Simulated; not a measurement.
# Al2Cu: what the fields show

Input

```
crystal:
  lattice:
    - [4.1098657896, 0.0106939797, 0.0264237633]
    - [0.0106939797, 4.1728193489, -0.0153633116]
    - [0.0184300944, -0.0107156305, 2.8455275615]
  atoms:
    - { symbol: Al, position: [0.5003175165, -0.0048736671, 0.5037596497] }
    - { symbol: Al, position: [0.0010296529, 0.4997591673, 0.496826893] }
    - { symbol: Cu, position: [-0.0013471694, 0.0051144998, -0.0005865427] }
basis:
  ecutwfc: 500
kpoints:
  mp_grid: { grid: [8, 8, 12] }
hamiltonian:
  xc: r2scan
scf:
  occupations: { method: gaussian, width: 0.15 }
output:
  forces: true
  stress: true
  eigenvalues: true
  write_density: true
  write_potential: true
  elf: true
  volumetric_format: npy
relax:
  adjacent_minimum: "off"
  f_tol: 0.01
  max_steps: 80
  cell: { stress_tol: 0.1 }
```

Command:

```sh
dft run input.yaml --threads 2 --pin off --max-ram 5120MiB --backend cpu --events-out ev --progress --plain --runs-dir out
```

Below, planes, directions and counts refer to the conventional cell (a = 4.10 Å, b = 4.10 Å, c = 2.84 Å, α = 90.00°, β = 90.00°, γ = 90.00°).

The fields are those of the run's last geometry, not of the input's.

Space group P4/mmm; a structure from a database of computed crystals, not necessarily the ambient phase; changed on purpose from its base cell (all atoms moved at random, sigma 0.02 A a component, cell strained at random, sigma 0.01; relaxed back); computed without spin polarisation.

Theory: DFT r2SCAN, scalar-relativistic, plane waves, PAW.

In a PAW calculation such maps are meaningful between the atoms, not at the nuclei.

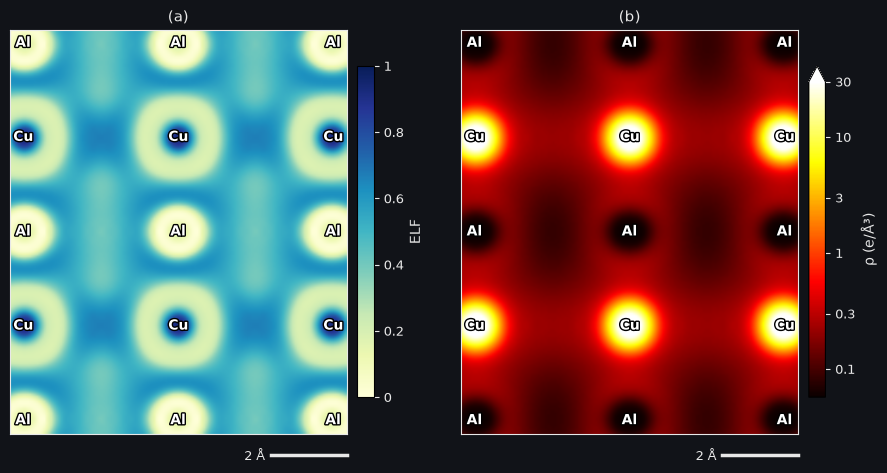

Figure 1. (a) ELF; (b) valence charge density (pseudo) on the (011̄) plane of the conventional cell.

Q: Describe what can be read from this map.

A: The section cuts through Al and Cu sites.
Al–Cu (2.49 Å): ρ at the midpoint is about 0.31 e/Å³; the ELF peaks at about 0.60 between the atoms.
Between the atoms the lowest density in this plane is 0.09 e/Å³.
The features right at Cu lie inside the PAW spheres, where the map follows smoothed inner orbitals and isn't to be read closely.

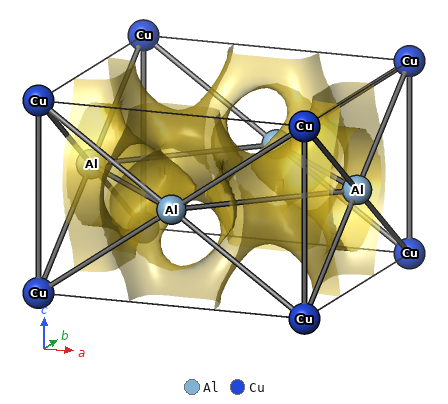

Figure 2. Isosurface of the ELF at 0.55 (yellow), seen slightly off an axis. Core shells and regions of very low density are left out. Sticks mark near contacts.

Q: Describe the localisation domains.

A: The surface consists of one network that runs through the whole crystal, counted in one cell of 3 atoms. Any copies at cell faces, edges or corners count once.


 Al–Al (2.84 Å): the ELF peaks at about 0.65 between the atoms.

Q: Metal or insulator at this level of theory?

A: It has no gap at the Fermi level in this calculation.

Timing: the r2SCAN cell relaxation behind this (3 atoms in its input) needed 85 s of wall time on 2 threads of Intel Xeon 6975P-C (Granite Rapids), with a peak memory of 0.87 GiB. The host was shared with other jobs. The program was a development build.
